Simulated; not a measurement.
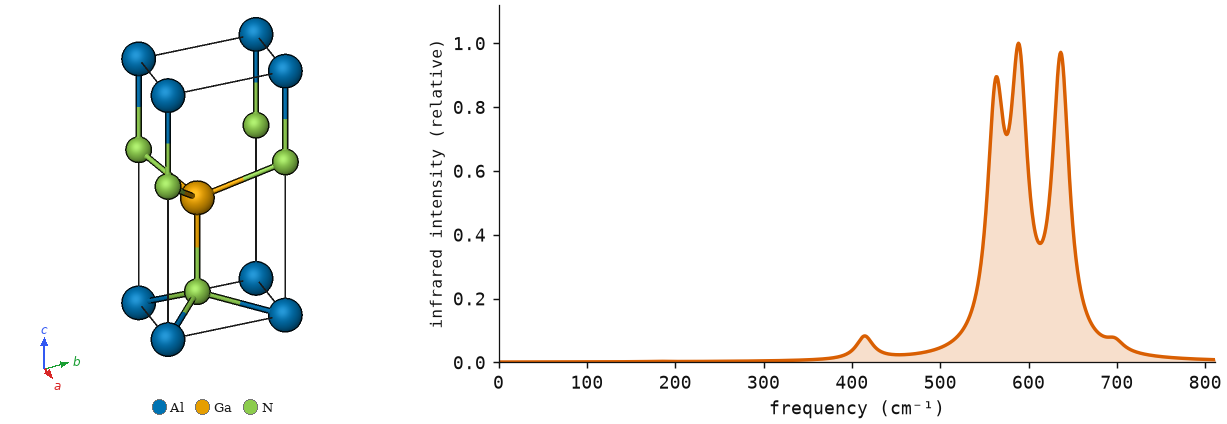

The picture above shows the infrared spectrum of the zone-centre phonons for AlGaN₂, space group P3m1 (No. 156). Lines are broadened by Lorentzians of 23 cm⁻¹ full width; the spectrum is scaled to its strongest line. These are zero-field (TO) frequencies; inactive modes don't show. The conventional cell is drawn beside the plot.

Starting cell:
```xyz
4
Lattice="3.1467 0.0000 0.0000 -1.5734 2.7252 0.0000 0.0000 0.0000 5.0963" Properties=species:S:1:pos:R:3 pbc="T T T"
Al    0.0000    0.0000    5.0940
Ga    1.5734    0.9084    2.5340
N     1.5734    0.9084    0.5736
N     0.0000    0.0000    3.1959
```

Calculation: perturbation theory at the zone centre of a relaxed insulator, optical modes (intensities summed over a level), dielectric tensors and Born charges, a negative frequency is imaginary, spin-unpolarised plane waves. Level: PBEsol.

periodic directions 3; potentials PAW; wave cutoff 420 eV; k mesh 9×9×4.

**Which are the strongest infrared lines?**

The strongest infrared line is at 636.6 cm⁻¹, followed by 589.1 (91 % of it), 562.8 (81 % of it) and 414.5 (8 % of it).

Limits of the calculation: response not fully shown to be converged on the k mesh.

The computed values:

```tsv
frequency (cm⁻¹)	degeneracy	infrared ((debye/Å)²/amu)
181.2	2	0.038
414.5	1	2.58
562.8	2	26.2
589.1	1	29.6
636.6	2	32.4
697.9	1	1.1
```

Run time: the PBEsol phonon run behind this took 79 s of wall time on 2 threads of Arm Neoverse V2, with a peak memory of 0.8 GiB. Command: `dft run input.yaml --threads 2 --pin off --max-ram 2211MiB --backend cpu --events-out ev --progress --plain --runs-dir out`. The host was shared with other jobs. The program was a development build.
